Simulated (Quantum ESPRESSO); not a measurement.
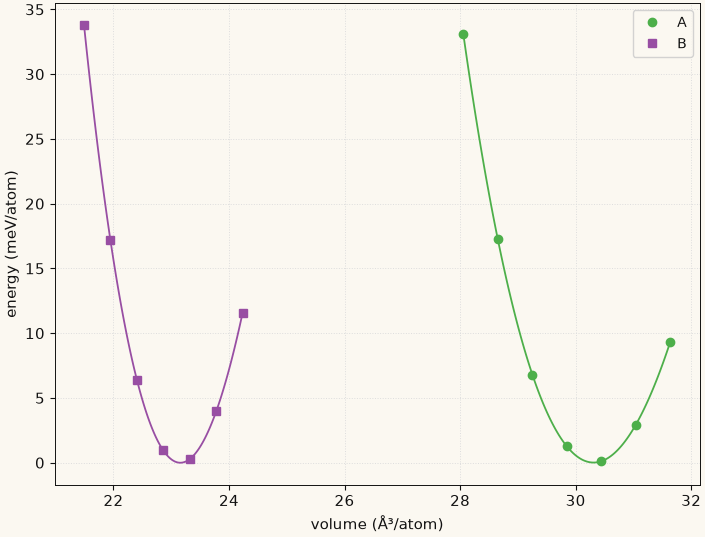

The figure compares two calculations of the energy against volume, each curve from its own zero. The first is for LuAs, space group Fm-3m (No. 225).

The cell holds 2 atoms.

Calculation (Quantum ESPRESSO 7.5): plane-wave DFT, no spin polarisation; energies at scaled volumes of the given cell, shape and fractions fixed, counted from the fit's minimum, third-order Birch-Murnaghan fit. Level: PBE.

k mesh 8×8×8; occupations Fermi–Dirac; smearing width 0.05 eV; potentials SSSP 1.3 efficiency PBE; wave cutoff 748.3 eV; density cutoff 5987 eV.

In the second, As is replaced by Bi on all its sites, which gives LuBi in the same structure.

Question: Which of A and B is the second calculation, and what did the change do?

Answer: A. The equilibrium volume rises from 23.16 to 30.31 Å³/atom (+31 %) and the bulk modulus falls from 79.7 to 55.3 GPa (−31 %).

For LuBi, limits of the calculation: spin-orbit coupling left out, heavy elements.

V0 and the bulk modulus come from third-order Birch–Murnaghan fits.

Time and hardware: of two timed runs behind this (PBE equation of state; inputs of 2 atoms), the shorter needed 6 min of wall time and the longer 11 min, on one thread of Arm Neoverse V1 or Arm Neoverse V2. Launch command: `OMP_NUM_THREADS=1 pw.x -in pw.in > pw.out`. The hosts were shared with other jobs, which can slow a run.
